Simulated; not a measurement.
# SiC: 5 runs along one coordinate

System: SiC (Cmm2, 8 atoms in the cell).
Method: DFT r2SCAN, scalar-relativistic, plane waves, PAW, no spin polarisation.

The 5 runs differ only in the geometry, by a shift of atoms along one path in a fixed cell. The shift s is measured from run 3: Si1 moves along the Cartesian direction (0.00, 1.00, 0.00). The structure derives from an entry of the Crystallography Open Database.

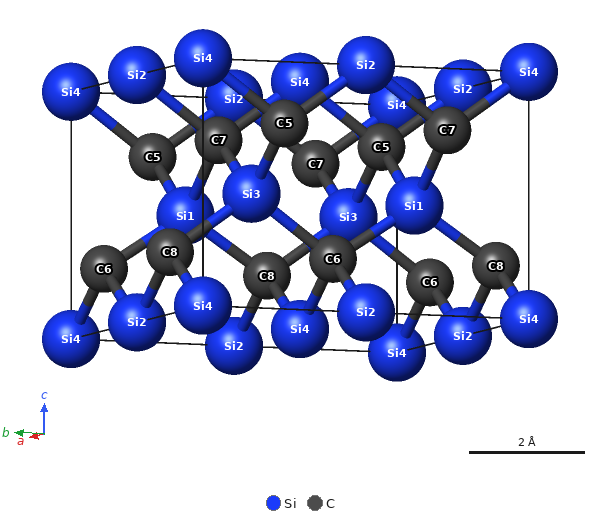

Figure 1. The structure of run 3 (ball-and-stick view of the cell 2 times as large as that of the calculation, set on its symmetry axes, seen at an oblique angle; atoms are numbered from 1 in the order of the input). An atom can appear more than once, as a periodic image.

### Input of run 3
```yaml
crystal:
  lattice:
    - [4.348, 0.0, 0.0]
    - [0.0, -4.348, 0.0]
    - [0.0, 0.0, -4.348]
  atoms:
    - { symbol: Si, position: [0.0, 0.479300828, 0.5] }
    - { symbol: Si, position: [0.5, 0.0, 0.5] }
    - { symbol: Si, position: [0.5, 0.5, 0.0] }
    - { symbol: Si, position: [0.0, 0.0, 0.0] }
    - { symbol: C, position: [0.75, 0.75, 0.75] }
    - { symbol: C, position: [0.25, 0.25, 0.75] }
    - { symbol: C, position: [0.25, 0.75, 0.25] }
    - { symbol: C, position: [0.75, 0.25, 0.25] }
basis:
  ecutwfc: 500
kpoints:
  mp_grid: { grid: [6, 6, 6] }
hamiltonian:
  xc: r2scan
scf:
  occupations: { method: gaussian, width: 0.05 }
output:
  forces: true
  stress: true
  eigenvalues: true
```

Command:
```bash
dft run input.yaml --threads 2 --pin off --max-ram 5120MiB --backend cpu --events-out ev --progress --plain --runs-dir out
```

Run 4 differs from it as follows:
```diff
-    - { symbol: Si, position: [0.0, 0.479300828, 0.5] }
+    - { symbol: Si, position: [0.0, 0.472401104, 0.5] }
```

### Results, with one run withheld

```csv
run,shift s of Si1 (Å),"free energy per atom, from the lowest run given (meV)",pressure (GPa),gap on the mesh (eV),force along the path (eV/Å)
1,−0.2700,47.44,2.47,0.95,4.697
2,−0.1500,0.00,1.45,1.47,1.597
3,0.0000,7.47,1.61,1.34,−2.388
4,0.0300,?,?,?,?
5,0.0600,31.24,2.12,1.08,−3.941
```

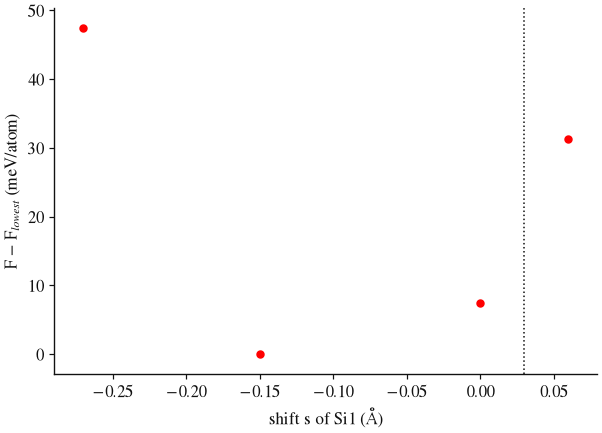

Figure 2. Free energy per atom of the runs given; the dotted line marks run 4.

What should run 4 give?

A quadratic polynomial in the coordinate, fitted to the 4 runs given, misses them by under 0.01 meV per atom. With x = s + 0.0900, it reads F = −5.9157 + 0.36706 x + 1648.8 x² (meV per atom). At run 4 it gives 17.87 meV per atom, and the run itself gives 17.90. The slope of the fit gives a force −dF/ds of −3.169 eV/Å along the path (summed over the atoms that move), and the printed forces give −3.170 eV/Å. The fit has its minimum at s = −0.0901 Å. The gap on the mesh lies between 0.95 eV (run 1) and 1.47 eV (run 2); run 4 has 1.21 eV. These are gaps of this functional on this mesh, which can miss the band edges; they aren't the measured gap.

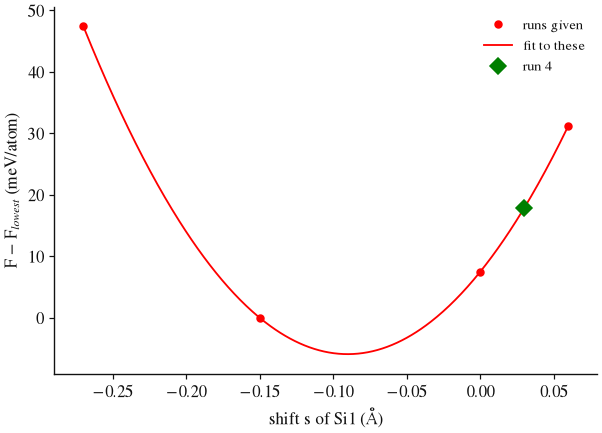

Figure 3. The fit and the withheld run.

### Output, shortened to warnings, some set-up lines, iterations and results (run 4)
```
Basis set: ecut = 500 eV, 2103 PW (Γ), exchange–correlation on 128×128×128 points (64 copies of the dense FFT grid, shifted against one another)
Symmetry: 4 space group operations
k-points: 52 of 216 (time reversal used)
Initial density: superposition of atomic densities (neutral atoms: chi_scale 0, normalization atom), corrected by the library's trained network
[...]
SCF iter   1: F=—  HF=-3564.964635 eV  |F-HF|=—  |Δ(HF+E_count)|=         —  Δρ=5.90e-3  dr2=2.10e-2  dr2_τ=7.97e-1  ethr=1.77e-3  ⟨swp⟩=6.8  Hψ=7041  notcnv=0  defer=4
SCF iter   2: F=—  HF=-3565.144432 eV  |F-HF|=—  |Δ(HF+E_count)|=   1.80e-1  Δρ=4.67e-3  dr2=1.29e-2  dr2_τ=1.63e-4  ethr=6.58e-5  ⟨swp⟩=2.0  Hψ=2737  notcnv=0  defer=177
SCF iter   3: F=—  HF=-3565.142907 eV  |F-HF|=—  |Δ(HF+E_count)|=   1.53e-3  Δρ=1.10e-3  dr2=1.02e-3  dr2_τ=1.16e-4  ethr=4.03e-5  ⟨swp⟩=2.0  Hψ=2126  notcnv=0  defer=125
SCF iter   4: F=—  HF=-3565.142996 eV  |F-HF|=—  |Δ(HF+E_count)|=   8.87e-5  Δρ=4.26e-4  dr2=1.36e-4  dr2_τ=4.77e-6  ethr=3.20e-6  ⟨swp⟩=2.8  Hψ=1906  notcnv=0  defer=125
SCF iter   5: F=—  HF=-3565.142991 eV  |F-HF|=—  |Δ(HF+E_count)|=   5.35e-6  Δρ=6.46e-5  dr2=2.43e-6  dr2_τ=1.51e-7  ethr=4.24e-7  ⟨swp⟩=2.0  Hψ=1701  notcnv=0  defer=125
SCF iter   6: F=—  HF=-3565.142995 eV  |F-HF|=—  |Δ(HF+E_count)|=   4.00e-6  Δρ=2.47e-5  dr2=4.48e-7  dr2_τ=3.53e-8  ethr=7.58e-9  ⟨swp⟩=2.0  Hψ=1877  notcnv=0  defer=125
SCF iter   7: F=-3565.142995 eV  HF=-3565.142995 eV  |F-HF|=5.27e-9  |Δ(HF+E_count)|=   6.33e-8  Δρ=5.28e-6  dr2=2.28e-8  dr2_τ=6.23e-10  ethr=3.13e-10  ⟨swp⟩=10.2  Hψ=6167  …
SCF 1 converged in 7 iterations: F = -3565.142995 eV  dr2 = 2.28e-8
SCF converged after 7 iterations
Free energy (F): -3565.142995 eV
Harris-Foulkes:  -3565.142995 eV  (|F-HF|=5.27e-9)
Internal energy: -3565.142995 eV  (E = F + TS)
E sigma→0 (E₀):  -3565.142995 eV
Fermi energy:    10.225025 eV
--- Per-component energies (eV) ---
  E_band       = 103.892510
  E_kinetic    = 545.655826
  E_local      = -413.821301  (includes V_loc(G=0)·N_el)
  E_nonlocal   = 201.933617
  E_hartree    = 129.869717
  E_xc         = -405.905979
  E_vxc        = -475.206623  (∫ρ·V_xc dr)
  E_paw        = -2481.303406  (= ΣΔE_a)
  E_vpaw       = -36.712875  (= ΣTr[D̂ρ^β])
  E_aug_tail   = 0.000033  (compensation charges beyond the density's cutoff)
  E_vtau       = 22.306182  (kinetic-family band-sum trace: ∫τ·v_τ [+ j·A + Jᵃ·Aᵃ] dr)
  E_ewald      = -1141.166675
  E_core_change = -0.404827  (= ΣΔE_core)
  E_smearing   = -0.000000  (= −TS)
  E_closure    = 0.000000  (closes the sum)
  Σ components = -3565.142995   (vs F -3565.142995, Δ=0.00e0)
--- Forces (eV/Å), atoms counted from 1 ---
  atom   1  Si     0.00000000    -3.17033210    -0.00000000
  atom   2  Si     0.00000000     0.69440943    -0.00000000
  atom   3  Si     0.00000000    -0.58803361    -0.00000000
  atom   4  Si     0.00000000     0.69440943    -0.00000000
  atom   5  C      0.23999858     0.53154314     0.23999858
  atom   6  C      0.42053202     0.65322976    -0.42053202
  atom   7  C     -0.23999858     0.53154314    -0.23999858
  atom   8  C     -0.42053202     0.65322976     0.42053202
  max |Σ_I F_I| component: 1.05e-6 eV/Å
--- Stress (GPa, compression-positive) ---
        2.151045       0.000000      -1.915369
        0.000000       1.201019      -0.000000
       -1.915369      -0.000000       2.151045
  P = ⅓ Tr σ = 1.8344 GPa (18.344 kbar)
```

Run times: 5 timed runs behind this (r2SCAN single point; inputs of 8 atoms) took 4.5 to 5.1 s of wall time each (median 4.9 s), on 2 threads of Intel Xeon 6975P-C (Granite Rapids). The hosts were shared, so the times are rough. The program was a development build.
